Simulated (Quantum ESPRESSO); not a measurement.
# MnHg (P1) in Quantum ESPRESSO: real-space fields with PBEsol+U

Aim: the real-space fields of MnHg with PBEsol+U.

Program: Quantum ESPRESSO 7.5. These are calculated values, not measurements. Logs are shortened: lines on timing, memory, paths and dates and some standing lists are left out, and cuts for length are marked.

### 1 Starting point

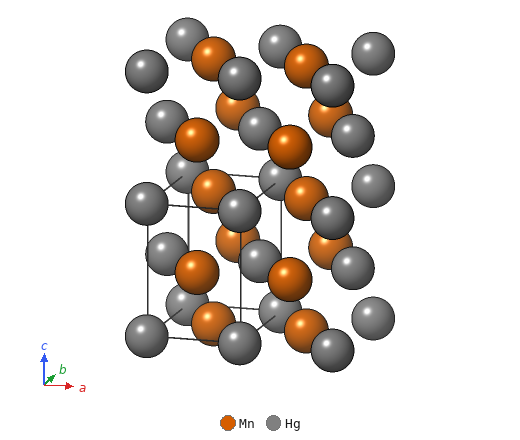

The structure, seen slightly off an axis (manganese orange, mercury grey).

### 2 Real-space fields, PBEsol+U, collinear spin, ferromagnetic start

pw.in

```
&CONTROL
  calculation = 'scf'
  prefix = 'pwscf'
  outdir = './tmp'
  pseudo_dir = './pseudo'
  tprnfor = .true.
  tstress = .true.
  disk_io = 'low'
/
&SYSTEM
  ibrav = 0
  nat = 4
  ntyp = 2
  ecutwfc = 65
  ecutrho = 780
  nbnd = 50
  input_dft = 'pbesol'
  occupations = 'smearing'
  smearing = 'mv'
  degauss = 0.00367493
  nspin = 2
  starting_magnetization(1) = 0.2667
  starting_magnetization(2) = 0
  nosym = .true.
  tot_charge = -0.5
/
&ELECTRONS
  conv_thr = 8d-10
  electron_maxstep = 120
  mixing_beta = 0.3
/
ATOMIC_SPECIES
Mn    54.9380 mn_pbe_v1.5.uspp.F.UPF
Hg   200.5920 Hg_ONCV_PBE-1.0.oncvpsp.upf
CELL_PARAMETERS angstrom
   0.0000000000    0.0000000000   -3.3130000000
   3.2880000000    3.2880000000    0.0000000000
   3.2880000000   -3.2880000000    0.0000000000
ATOMIC_POSITIONS crystal
Mn     0.4893832200    0.5001777600    0.9972092300
Mn     0.5318503300    0.9994667300    0.5083723200
Hg     0.9893832200    0.0001777600    0.9972092300
Hg     0.9893832200    0.5001777600    0.4972092300
K_POINTS automatic
4 3 3 1 1 1
HUBBARD {ortho-atomic}
U Mn-3d 6.0
```

pp_density.in

```
&INPUTPP
  prefix = 'pwscf'
  outdir = './tmp'
  filplot = 'density.dat'
  plot_num = 0
/
&PLOT
  nfile = 1
  filepp(1) = 'density.dat'
  iflag = 3
  output_format = 6
  fileout = 'density.cube'
/
```

pp_potential.in

```
&INPUTPP
  prefix = 'pwscf'
  outdir = './tmp'
  filplot = 'potential.dat'
  plot_num = 11
/
&PLOT
  nfile = 1
  filepp(1) = 'potential.dat'
  iflag = 3
  output_format = 6
  fileout = 'potential.cube'
/
```

pp_spin.in

```
&INPUTPP
  prefix = 'pwscf'
  outdir = './tmp'
  filplot = 'spin.dat'
  plot_num = 6
/
&PLOT
  nfile = 1
  filepp(1) = 'spin.dat'
  iflag = 3
  output_format = 6
  fileout = 'spin.cube'
/
```

Potentials or basis: SSSP 1.3 efficiency PBE.

Run with:

```sh
> OMP_NUM_THREADS=1 pw.x -in pw.in > pw.out
> OMP_NUM_THREADS=1 pp.x -in pp_density.in > pp_density.out
> OMP_NUM_THREADS=1 pp.x -in pp_potential.in > pp_potential.out
> OMP_NUM_THREADS=1 pp.x -in pp_spin.in > pp_spin.out
```

pw.out:

```text
This program is part of the open-source Quantum ESPRESSO suite
     for quantum simulation of materials; please cite
         "P. Giannozzi et al., J. Phys.:Condens. Matter 21 395502 (2009);
         "P. Giannozzi et al., J. Phys.:Condens. Matter 29 465901 (2017);
         "P. Giannozzi et al., J. Chem. Phys. 152 154105 (2020);
     in publications or presentations arising from this work. More details at

     IMPORTANT: XC functional enforced from input :
     Exchange-correlation= PBESOL
                           (   1   4  10   8   0   0   0)
     Any further DFT definition will be discarded
     Please, verify this is what you really want

     G-vector sticks info
     --------------------
     sticks:   dense  smooth     PW     G-vecs:    dense   smooth      PW
     Sum        3397    1141    329               177815    34221    5377

     Using Slab Decomposition

     bravais-lattice index     =            0
     lattice parameter (alat)  =       6.2607  a.u.
     unit-cell volume          =     483.4056 (a.u.)^3
     number of atoms/cell      =            4
     number of atomic types    =            2
     number of electrons       =        70.50
     number of Kohn-Sham states=           50
     kinetic-energy cutoff     =      65.0000  Ry
     charge density cutoff     =     780.0000  Ry
     scf convergence threshold =      8.0E-10
     mixing beta               =       0.3000
     number of iterations used =            8  plain     mixing
     Exchange-correlation= PBESOL
                           (   1   4  10   8   0   0   0)
     Hubbard projectors: ortho-atomic
     Hubbard parameters of DFT+U (Dudarev formulation) in eV:
     U(Mn-3d) =  6.0000

     Internal variables: lda_plus_u =T, lda_plus_u_kind = 0

     Internal variables: orbital_resolved =F, hub_pot_fix =F, apply_U = F

     celldm(1)=   6.260663  celldm(2)=   0.000000  celldm(3)=   0.000000
     celldm(4)=   0.000000  celldm(5)=   0.000000  celldm(6)=   0.000000

     crystal axes: (cart. coord. in units of alat)
               a(1) = (   0.000000   0.000000  -1.000000 )
               a(2) = (   0.992454   0.992454   0.000000 )
               a(3) = (   0.992454  -0.992454   0.000000 )

     reciprocal axes: (cart. coord. in units 2 pi/alat)
               b(1) = (  0.000000  0.000000 -1.000000 )
               b(2) = (  0.503802  0.503802  0.000000 )
               b(3) = (  0.503802 -0.503802  0.000000 )

     PseudoPot. # 1 for Mn read from file:
     mn_pbe_v1.5.uspp.F.UPF
     Pseudo is Ultrasoft + core correction, Zval = 15.0
     Generated by new atomic code, or converted to UPF format
     Using radial grid of  859 points,  6 beta functions with:
                l(1) =   0
                l(2) =   0
                l(3) =   1
                l(4) =   1
                l(5) =   2
                l(6) =   2
     Q(r) pseudized with  8 coefficients,  rinner =    0.950   0.950   0.950
                                                       0.950   0.950

     PseudoPot. # 2 for Hg read from file:
     Hg_ONCV_PBE-1.0.oncvpsp.upf
     Pseudo is Norm-conserving, Zval = 20.0
     Generated using ONCVPSP code by D. R. Hamann
     Using radial grid of 1262 points,  8 beta functions with:
                l(1) =   0
                l(2) =   0
                l(3) =   1
                l(4) =   1
                l(5) =   2
                l(6) =   2
                l(7) =   3
                l(8) =   3

     atomic species   valence    mass     pseudopotential
     Mn               15.00    54.93800     Mn( 1.00)
     Hg               20.00   200.59200     Hg( 1.00)

     Starting magnetic structure
     atomic species   magnetization
     Mn              0.267
     Hg              0.000

     No symmetry found

   Cartesian axes

     site n.     atom                  positions (alat units)
         1        Mn     tau(   1) = (   1.4860877  -0.4932809  -0.4893832  )
         2        Mn     tau(   2) = (   1.4964609   0.4873886  -0.5318503  )
         3        Hg     tau(   3) = (   0.9898607  -0.9895078  -0.9893832  )
         4        Hg     tau(   4) = (   0.9898607   0.0029461  -0.9893832  )

     number of k points=    18  Marzari-Vanderbilt smearing, width (Ry)=  0.0037
                       cart. coord. in units 2pi/alat
        k(    1) = (   0.1679339   0.0000000  -0.1250000), wk =   0.0555556
        k(    2) = (  -0.1679339   0.3358678  -0.1250000), wk =   0.0555556
        k(    3) = (  -0.0000000   0.1679339  -0.1250000), wk =   0.0555556
        k(    4) = (  -0.1679339  -0.3358678  -0.1250000), wk =   0.0555556
        k(    5) = (  -0.5038017   0.0000000  -0.1250000), wk =   0.0555556
        k(    6) = (  -0.3358678  -0.1679339  -0.1250000), wk =   0.0555556
[... 10 lines left out ...]
        k(   17) = (  -0.3358678   0.1679339  -0.3750000), wk =   0.0555556
        k(   18) = (  -0.1679339  -0.0000000  -0.3750000), wk =   0.0555556

     Dense  grid:   177815 G-vectors     FFT dimensions: (  60,  80,  80)

     Smooth grid:    34221 G-vectors     FFT dimensions: (  36,  45,  45)

     Check: negative core charge=   -0.000012
     Generating pointlists ...
     new r_m :   0.3402 (alat units)  2.1297 (a.u.) for type    1
     new r_m :   0.3402 (alat units)  2.1297 (a.u.) for type    2

     Initial potential from superposition of free atoms

     starting charge      68.9997, renormalised to      70.5000

     STARTING HUBBARD OCCUPATIONS:

     =================== HUBBARD OCCUPATIONS ===================
     ------------------------ ATOM    1 ------------------------
     Tr[ns(  1)] (up, down, total) =   5.00000  0.00000  5.00000
     Atomic magnetic moment for atom   1 =   5.00000
     SPIN  1
     eigenvalues:
       1.000  1.000  1.000  1.000  1.000
     eigenvectors (columns):
       1.000  0.000  0.000  0.000  0.000
       0.000  1.000  0.000  0.000  0.000
       0.000  0.000  1.000  0.000  0.000
       0.000  0.000  0.000  1.000  0.000
       0.000  0.000  0.000  0.000  1.000
     occupation matrix ns (before diag.):
       1.000  0.000  0.000  0.000  0.000
       0.000  1.000  0.000  0.000  0.000
[... 39 lines left out ...]
     eigenvectors (columns):
       1.000  0.000  0.000  0.000  0.000
       0.000  1.000  0.000  0.000  0.000
       0.000  0.000  1.000  0.000  0.000
       0.000  0.000  0.000  1.000  0.000
       0.000  0.000  0.000  0.000  1.000
     occupation matrix ns (before diag.):
       0.000  0.000  0.000  0.000  0.000
       0.000  0.000  0.000  0.000  0.000
       0.000  0.000  0.000  0.000  0.000
       0.000  0.000  0.000  0.000  0.000
       0.000  0.000  0.000  0.000  0.000

     Number of occupied Hubbard levels =   10.0000

     Atomic wfc used for Hubbard projectors are orthogonalized

     Starting wfcs are   46 randomized atomic wfcs +    4 random wfcs

     Self-consistent Calculation

     iteration #  1     ecut=    65.00 Ry     beta= 0.30
     Davidson diagonalization with overlap
     ethr =  1.00E-02,  avg # of iterations =  5.4

     =================== HUBBARD OCCUPATIONS ===================
     ------------------------ ATOM    1 ------------------------
     Tr[ns(  1)] (up, down, total) =   4.90596  0.35072  5.25669
     Atomic magnetic moment for atom   1 =   4.55524
     SPIN  1
     eigenvalues:
       0.978  0.978  0.979  0.985  0.986
     eigenvectors (columns):
       0.003 -0.001  0.003 -0.004  1.000
       0.855  0.518  0.018 -0.001 -0.002
      -0.518  0.855 -0.009 -0.003  0.002
       0.001 -0.003 -0.001 -1.000 -0.004
[... 206 lines left out ...]
     iteration # 14     ecut=    65.00 Ry     beta= 0.30
     Davidson diagonalization with overlap
     ethr =  2.21E-12,  avg # of iterations =  2.0

     negative rho (up, down):  0.000E+00 4.333E-04

     Magnetic moment per site  (integrated on atomic sphere of radius R)
     atom   1 (R=0.340)  charge= 13.4578  magn=  4.4305
     atom   2 (R=0.340)  charge= 13.4672  magn=  4.4264
     atom   3 (R=0.340)  charge= 17.8805  magn= -0.0260
     atom   4 (R=0.340)  charge= 17.8797  magn= -0.0263

     End of self-consistent calculation

     =================== HUBBARD OCCUPATIONS ===================
     ------------------------ ATOM    1 ------------------------
     Tr[ns(  1)] (up, down, total) =   4.95915  0.37930  5.33845
     Atomic magnetic moment for atom   1 =   4.57985
     SPIN  1
     eigenvalues:
       0.990  0.990  0.991  0.993  0.994
     eigenvectors (columns):
       0.003  0.000  0.002 -0.001  1.000
       0.722 -0.691 -0.010 -0.006 -0.002
      -0.691 -0.722  0.008 -0.007  0.002
       0.000  0.009  0.000 -1.000 -0.001
      -0.013  0.001 -1.000 -0.000  0.002
     occupation matrix ns (before diag.):
       0.994 -0.000  0.000 -0.000  0.000
      -0.000  0.990  0.000  0.000  0.000
[... 39 lines left out ...]
     eigenvectors (columns):
      -1.000 -0.000  0.001  0.000 -0.000
       0.000  0.001  0.719 -0.656 -0.228
      -0.001  0.001 -0.625 -0.755  0.200
      -0.000  1.000 -0.000  0.001  0.000
      -0.000 -0.000  0.303  0.002  0.953
     occupation matrix ns (before diag.):
       0.026  0.000 -0.000 -0.000 -0.000
       0.000  0.107 -0.000 -0.000 -0.001
      -0.000 -0.000  0.107 -0.000  0.001
      -0.000 -0.000 -0.000  0.030  0.000
      -0.000 -0.001  0.001  0.000  0.113

     Number of occupied Hubbard levels =   10.6801

 ------ SPIN UP ------------

          k = 0.1679 0.0000-0.1250 (  4266 PWs)   bands (ev):

   -98.9467 -98.9427 -65.7821 -65.7725 -47.1988 -47.1951 -47.1873 -47.1839
   -47.1816 -47.1781 -34.5408 -34.5374 -34.5325 -34.5256 -34.5253 -34.5217
     7.1174   8.0035   8.0097   8.0480   8.1208   8.5497   8.5830   8.9998
     9.1369   9.3948   9.7480  10.2420  10.2612  10.3394  10.3893  10.4883
    10.5949  10.7539  10.8481  10.9627  11.1747  13.5212  14.3869  18.8634
    18.9068  19.9626  20.7010  22.3374  25.1570  25.3492  26.6798  28.3689
    28.6896  28.8618
[... 163 lines left out ...]
   -98.9458 -98.9425 -65.7815 -65.7718 -47.1998 -47.1958 -47.1917 -47.1882
   -47.1869 -47.1833 -34.5438 -34.5400 -34.5371 -34.5362 -34.5246 -34.5211
     8.0438   8.2318   8.3793   8.4256   8.5079   8.7988   8.8823   8.9649
     9.3206   9.4143   9.5946   9.7525  10.0138  10.2013  10.3361  10.3679
    10.3985  10.6345  10.7309  10.9525  11.0178  14.6401  15.5575  16.9086
    19.1760  20.7266  21.2263  21.2689  22.0190  24.9408  25.0550  25.1180
    25.1729  27.5004

 ------ SPIN DOWN ----------

          k = 0.1679 0.0000-0.1250 (  4266 PWs)   bands (ev):

   -98.9368 -98.9329 -60.8067 -60.8015 -47.1701 -47.1660 -47.1591 -47.1555
   -47.1529 -47.1493 -29.6825 -29.6765 -29.6666 -29.6609 -29.6604 -29.6558
     7.4647   8.4755   8.5824   8.7161   8.8743   9.1180   9.2548   9.5021
     9.5847   9.6359   9.8472  12.3925  14.2565  17.0936  18.1572  18.6080
    19.2864  19.4585  19.5049  19.7786  19.9529  20.1053  21.0103  21.0759
    21.6154  21.6750  22.6760  23.2401  25.7798  26.5817  27.9741  29.1768
    29.4064  29.7965
[... 163 lines left out ...]
   -98.9365 -98.9333 -60.8057 -60.8008 -47.1685 -47.1648 -47.1614 -47.1579
   -47.1574 -47.1541 -29.6814 -29.6761 -29.6751 -29.6706 -29.6652 -29.6597
     8.3932   8.5535   8.7018   8.7971   8.8100   9.0515   9.3336   9.6233
     9.8086  10.0956  10.3092  13.6171  14.3814  15.6102  16.9879  18.4870
    19.0979  19.2448  19.5785  19.9806  20.0617  20.2940  20.5946  20.9002
    21.1739  22.5606  22.9683  23.1946  23.5315  25.8300  26.0386  26.2903
    26.4721  28.3875

     the Fermi energy is    17.1205 ev

!    total energy              =   -1040.72148906 Ry
     estimated scf accuracy    <          7.9E-11 Ry
     smearing contrib. (-TS)   =      -0.00006000 Ry
     internal energy E=F+TS    =   -1040.72142906 Ry

     The total energy is F=E-TS. E is the sum of the following terms:
     one-electron contribution =    -466.78497974 Ry
     hartree contribution      =     257.15810131 Ry
     xc contribution           =    -107.83210781 Ry
     ewald contribution        =    -723.43218539 Ry
     Hubbard energy            =       0.16974258 Ry

     total magnetization       =     9.06 Bohr mag/cell
     absolute magnetization    =     9.58 Bohr mag/cell

     convergence has been achieved in  14 iterations

     negative rho (up, down):  0.000E+00 4.333E-04

     Forces acting on atoms (cartesian axes, Ry/au):

     atom    1 type  1   force =     0.00162657   -0.00185053   -0.00130261
     atom    2 type  1   force =    -0.00767730    0.00871620    0.02518458
     atom    3 type  2   force =     0.00854948   -0.00829607   -0.01208206
     atom    4 type  2   force =    -0.00249875    0.00143041   -0.01179991

     Total force =     0.034819     Total SCF correction =     0.000029

     Computing stress (Cartesian axis) and pressure

     negative rho (up, down):  0.000E+00 4.333E-04
          total   stress  (Ry/bohr**3)                   (kbar)     P=      330.50
   0.00219740  -0.00000334  -0.00001195          323.25       -0.49       -1.76
  -0.00000334   0.00219688   0.00001356           -0.49      323.17        1.99
  -0.00001195   0.00001356   0.00234575           -1.76        1.99      345.07

=------------------------------------------------------------------------------=
   JOB DONE.
=------------------------------------------------------------------------------=
```

It took 3.4 min on 1 thread of Intel Xeon Platinum 8488C (Sapphire Rapids), shared host; peak memory 0.85 GiB.

Results:

```
Free energy                                           : -14159.7372 eV
Pressure                                              : 33.0 GPa
Largest force                                         : 0.713 eV/Å
Band gap on the k mesh                                : none (metal or under the smearing width)
Net moment                                            : 9.06 μB per cell
Absolute moment                                       : 9.58 μB per cell
Site moments                                          : Mn +4.43; Hg -0.03 μB
Valence electrons inside the program's atomic spheres : Mn 13.46, 13.47; Hg 17.88
```

Forces in eV/Å, atoms in the order of the input:
```
Mn   0.042 -0.048 -0.033
Mn  -0.197  0.224  0.648
Hg   0.220 -0.213 -0.311
Hg  -0.064  0.037 -0.303
```

Stress tensor (GPa, compression positive):
```
32.32 -0.05 -0.18
-0.05 32.32  0.20
-0.18  0.20 34.51
```

Eigenvalues of the final occupation matrices:
```
   site  spin  trace               eigenvalues
Mn 1 3d     1   4.96  0.99 0.99 0.99 0.99 0.99
Mn 1 3d     2   0.38  0.03 0.03 0.11 0.11 0.11
Mn 2 3d     1   4.96  0.99 0.99 0.99 0.99 0.99
Mn 2 3d     2   0.38  0.03 0.03 0.11 0.11 0.11
```

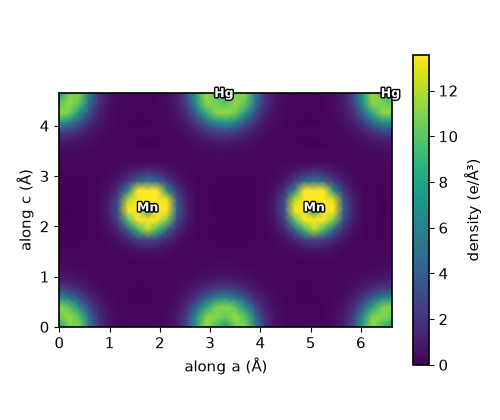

Electron density as the program wrote it (valence pseudo-density) in the ac plane at y = 0.000 (fractional), which holds Mn and Hg.

Caveat: the k mesh is coarse (spacing up to 0.47 Å⁻¹), so the values aren't converged; the cell carries a net charge on a neutralising background, which shifts energy and pressure; the potentials were made for another functional, which shifts forces and pressure; a pressure of tens of GPa on the cell as given is suspect, and the run, the potentials or the cell itself is likely at fault; the U is typed as a test and isn't derived for this compound. The state reached can hang on the start; a lower one may exist.
